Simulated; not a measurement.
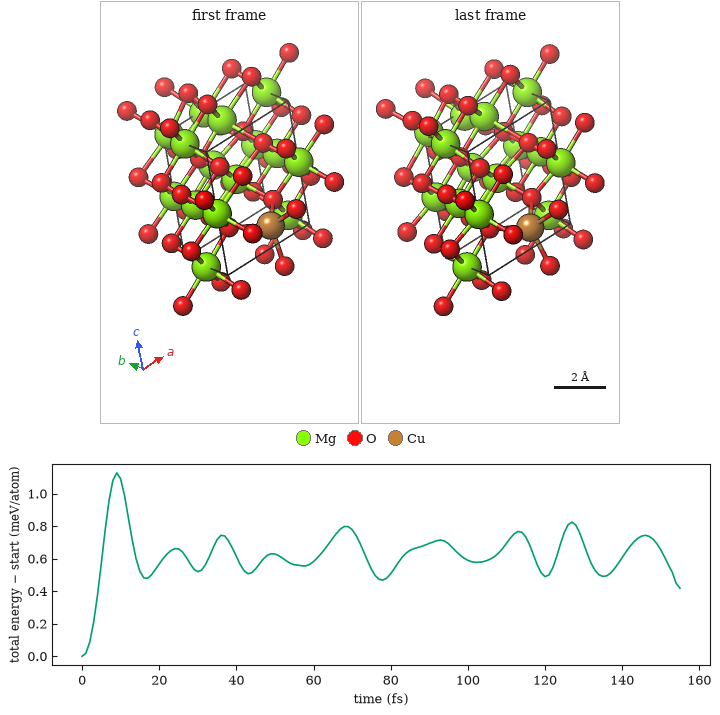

Molecular dynamics of MgO with an interstitial Cu (17 atoms in the cell), 155 fs long. The picture is a ball-and-stick view of the reduced simulation cell, seen slightly off an axis. Bonds to atoms that aren't drawn are left out. Lengths and directions refer to the drawn axes.

Method: DFT PBE, scalar-relativistic, plane waves, PAW. Settings: plane-wave cutoff 420 eV; k-point mesh 2 × 2 × 2; Fermi-Dirac smearing 0.02 eV; spin collinear; constant energy (NVE); velocities drawn for 2400 K; time step 1 fs.

Q: How well is the energy conserved, and can the run be trusted?

A: The total energy stays between 0 and 1.1 meV per atom of its start. A straight-line fit has a slope that amounts to +0.042 meV per atom over 155 fs (under 0.1 % of the mean kinetic energy), its mean offset in the second half is 0.4 %, and the ripple about the line is 0.4 % of the kinetic energy's fluctuation. With a drift under 2 % and a ripple under 7 %, the integration is accurate. The run was cut off by its time limit after 155 steps. Over the second half the temperature averages 1219 K (spread ±155 K). The potential energy in the second half lies on average 144 meV per atom above the first frame.

Limits of the set-up: the periodic images lie only 5.3 Å apart, so the values are limited by the cell's size.

PAW datasets: the set soft_1.

The PBE dynamics run behind this (17 atoms in its input) was stopped at its time limit after 31 min of wall time on one thread of Arm Neoverse V1, with a peak memory of 0.78 GiB. Command: `dft run input.yaml --threads 1 --pin off --max-ram 3072MiB --backend cpu --events-out ev --progress --plain --runs-dir out`. The host was shared, so the time is rough. The program was a development build.
